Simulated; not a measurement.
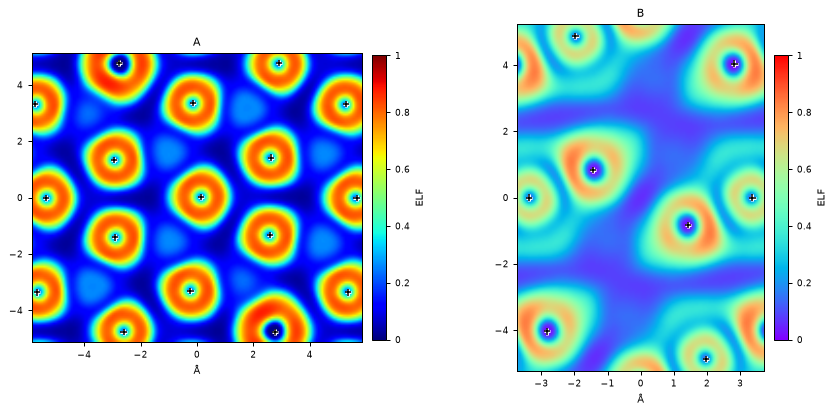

The ELF of 2 systems, each on a plane through atoms (crosses mark nuclei in the plane).

All numbers below come from DFT PBEsol, scalar-relativistic, plane waves, PAW.

System 1: In16SO23 (cell with a defect), the (111) plane of the calculation cell. 

```cif
data_structure
_symmetry_space_group_name_H-M 'P 1'
_symmetry_Int_Tables_number 1
_cell_length_a 7.9998
_cell_length_b 7.9998
_cell_length_c 7.9998
_cell_angle_alpha 87.113
_cell_angle_beta 87.113
_cell_angle_gamma 87.113
_cell_volume 510.08
loop_
_atom_site_label
_atom_site_type_symbol
_atom_site_fract_x
_atom_site_fract_y
_atom_site_fract_z
_atom_site_occupancy
In1 In 0.64374 0.63717 0.64168 1
In2 In 0.14388 0.13995 0.64493 1
In3 In 0.14178 0.65368 0.13696 1
In4 In 0.63989 0.13898 0.12991 1
In5 In 0.86304 0.84632 0.85822 1
In6 In 0.35507 0.36005 0.85612 1
In7 In 0.35832 0.86283 0.35626 1
In8 In 0.87009 0.36102 0.36011 1
In9 In 0.32561 0.37158 0.35030 1
In10 In 0.85580 0.86130 0.35839 1
In11 In 0.86418 0.36253 0.85958 1
In12 In 0.36083 0.85323 0.85604 1
In13 In 0.14042 0.13747 0.13582 1
In14 In 0.64161 0.63870 0.14420 1
In15 In 0.64970 0.12842 0.67439 1
In16 In 0.14396 0.64677 0.63917 1
S1 S 0.58994 0.25000 0.41006 1
O1 O 0.10240 0.75234 0.39556 1
O2 O 0.10359 0.25000 0.89641 1
O3 O 0.60444 0.74766 0.89760 1
O4 O 0.24058 0.40028 0.60306 1
O5 O 0.75471 0.89140 0.60695 1
O6 O 0.75310 0.39785 0.10054 1
O7 O 0.25315 0.89872 0.09886 1
O8 O 0.39305 0.60860 0.24529 1
O9 O 0.89946 0.10215 0.24690 1
O10 O 0.90114 0.60128 0.74685 1
O11 O 0.39694 0.09972 0.75942 1
O12 O 0.40118 0.75000 0.59882 1
O13 O 0.90248 0.25065 0.60736 1
O14 O 0.89678 0.75000 0.10322 1
O15 O 0.39264 0.24935 0.09752 1
O16 O 0.60466 0.39716 0.76267 1
O17 O 0.10509 0.89599 0.75080 1
O18 O 0.09618 0.40516 0.23322 1
O19 O 0.60210 0.89440 0.24482 1
O20 O 0.75518 0.60560 0.39790 1
O21 O 0.23733 0.10284 0.39534 1
O22 O 0.24920 0.60401 0.89491 1
O23 O 0.76678 0.09484 0.90382 1
```

System 2: GdRuC2, the (111) plane of the conventional cell. Space group Cmcm; a structure from a database of computed crystals, not necessarily the ambient phase; spin-polarised.

```
Gd Ru C
1.0
     4.34276    0.00000    0.00000
     0.00000    9.17310    0.00000
     0.00000    0.00000    5.15687
Gd Ru C
4 4 8
Direct
  0.00000 0.81710 0.75000
  0.50000 0.31710 0.75000
  0.00000 0.18290 0.25000
  0.50000 0.68290 0.25000
  0.00000 0.50000 0.50000
  0.50000 0.00000 0.50000
  0.00000 0.50000 0.00000
  0.50000 0.00000 0.00000
  0.34149 0.41524 0.25000
  0.84149 0.91524 0.25000
  0.34149 0.58476 0.75000
  0.84149 0.08476 0.75000
  0.15851 0.08476 0.75000
  0.65851 0.58476 0.75000
  0.15851 0.91524 0.25000
  0.65851 0.41524 0.25000
```

Which map belongs to which system?

Answer. Panel A is system 1, In16SO23: the plane holds S and O. Panel B is system 2, GdRuC2: the plane holds Ru and C. Ru–C (2.11 Å): the ELF peaks at about 0.80 in the valence shell of C, 0.6 Å from its nucleus, and is about 0.25 at the midpoint.

Wall-clock times: PBEsol relaxation (40 atoms), 43 s on 8 threads of AMD EPYC 7B13 (Zen 3); PBEsol cell relaxation (8 atoms), 1.7 min on 8 threads of Arm Neoverse V2. Launch command of the longer: `dft run input.yaml --threads 8 --pin off --max-ram 14336MiB --backend cpu --events-out ev --progress --plain --runs-dir out`. Each time covers all that its run computed. The hosts were shared with other jobs. The program was a development build.
